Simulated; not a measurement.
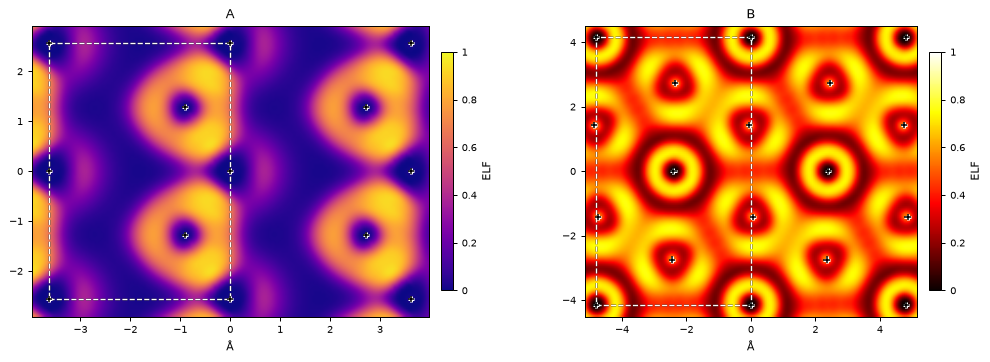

The ELF of 2 systems, each on a plane through atoms (crosses mark nuclei in the plane).

All numbers below come from an electronic-structure code, DFT PBE, scalar-relativistic, plane waves, PAW.

System 1: BN, the (011) plane of the conventional cell. Space group F-43m; a cell that goes back to a database of computed crystals (as listed there, or changed since), not necessarily the ambient phase.

```
B N
1.0
     3.62470    0.00000    0.00000
     0.00000    0.00000   -3.62470
     0.00000    3.62470    0.00000
B N
4 4
Cartesian
  1.8123 0.0000 -1.8123
  0.0000 1.8123 -1.8123
  0.0000 0.0000 0.0000
  1.8123 1.8123 0.0000
  2.7185 0.9062 -2.7185
  0.9062 2.7185 -2.7185
  0.9062 0.9062 -0.9062
  2.7185 2.7185 -0.9062
```

System 2: TaSi2, the (001) plane of the conventional cell. Space group C222; not relaxed (largest force 1.6 eV/Å); computed pressure about 3 GPa in this cell.

```
CELL_PARAMETERS angstrom
2.40285 4.16186 0.00000
-7.20856 4.16186 0.00000
0.00000 0.00000 13.04469
ATOMIC_POSITIONS crystal
Ta 0.75000 0.25000 0.57854
Ta 0.25000 0.75000 0.57854
Ta 0.75000 0.25000 0.08429
Ta 0.25000 0.75000 0.08429
Ta 0.50000 0.00000 0.74713
Ta 0.00000 0.50000 0.74713
Ta 0.50000 0.00000 0.25287
Ta 0.00000 0.50000 0.25287
Ta 0.25000 0.25000 0.42146
Ta 0.75000 0.75000 0.42146
Ta 0.25000 0.25000 0.91571
Ta 0.75000 0.75000 0.91571
Si 0.23838 0.07946 0.57854
Si 0.73838 0.57946 0.57854
Si 0.23838 0.07946 0.08429
Si 0.73838 0.57946 0.08429
Si 0.00000 0.15892 0.74713
Si 0.50000 0.65892 0.74713
Si 0.00000 0.15892 0.25287
Si 0.50000 0.65892 0.25287
Si 0.76162 0.07946 0.42146
Si 0.26162 0.57946 0.42146
Si 0.76162 0.07946 0.91571
Si 0.26162 0.57946 0.91571
Si 0.26162 0.42054 0.57854
Si 0.76162 0.92054 0.57854
Si 0.26162 0.42054 0.08429
Si 0.76162 0.92054 0.08429
Si 0.50000 0.34108 0.74713
Si 0.00000 0.84108 0.74713
Si 0.50000 0.34108 0.25287
Si 0.00000 0.84108 0.25287
Si 0.73838 0.42054 0.42146
Si 0.23838 0.92054 0.42146
Si 0.73838 0.42054 0.91571
Si 0.23838 0.92054 0.91571
```

Match each panel to its system.

Panel A is system 1, BN: the plane holds B and N. B–N (1.57 Å): the ELF peaks at about 0.95 between the atoms (a shared but strongly polarised pair). Panel B is system 2, TaSi2: the plane holds Ta and Si.

Wall times: PBE cell relaxation (2 atoms), 5 s on one thread of Arm Neoverse V1; PBE single point (18 atoms), 59 s on 2 threads of AMD EPYC 7R32 (Zen 2). Launch command of the longer: `dft run input.yaml --threads 2 --pin off --max-ram 5120MiB --backend cpu --events-out ev --progress --plain --runs-dir out`. The times give a sense of scale, and aren't a controlled comparison. The hosts were shared, so the times are rough. The program was a development build.
